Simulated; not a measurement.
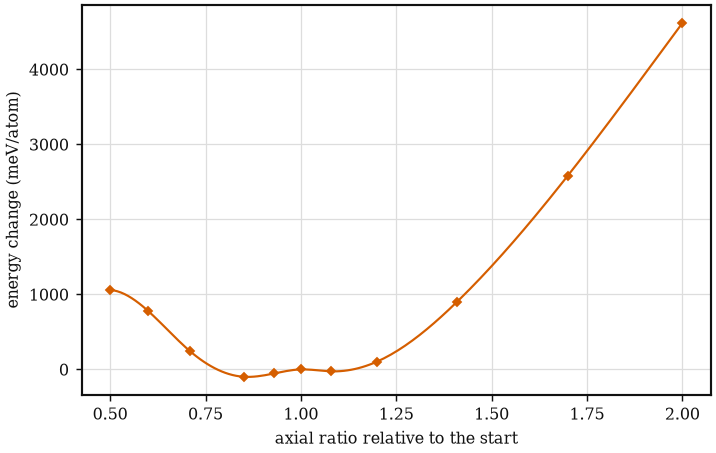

The figure shows the energy change against relative axial ratio.

Method: deformation of a crystal at fixed volume, lengths along the axis scaled against those across it, fractional coordinates fixed, by plane-wave density functional theory with PAW datasets, free energies less that of the undisturbed cell, pressure positive in compression; scalar-relativistic. Level: r2SCAN, no spin polarisation.

### For which of these solids was it computed?
A. W, Fm-3m (No. 225), 16.7 Å³/atom, path trigonal
B. BN, F-43m (No. 216), 6.0 Å³/atom, path tetragonal
C. Al, Im-3m (No. 229), 16.1 Å³/atom, path tetragonal

A, W: energy change from −98 meV/atom to 4617 meV/atom. The others give: Al, energy change from −112 meV/atom to 216 meV/atom; BN, energy change from 0 meV/atom to 1771 meV/atom.

For Al, limits of the calculation: reference crystal is not relaxed.

For BN, limits of the calculation: reference crystal is not relaxed.

For W, limits of the calculation: reference crystal is not relaxed.

Cost: 37 of the runs behind this (r2SCAN single point) needed 3.7 to 68 s of wall time each (median 39 s), on one thread of various AMD EPYC and Intel Xeon processors. The hosts were shared, so the times are rough. The program was a development build.
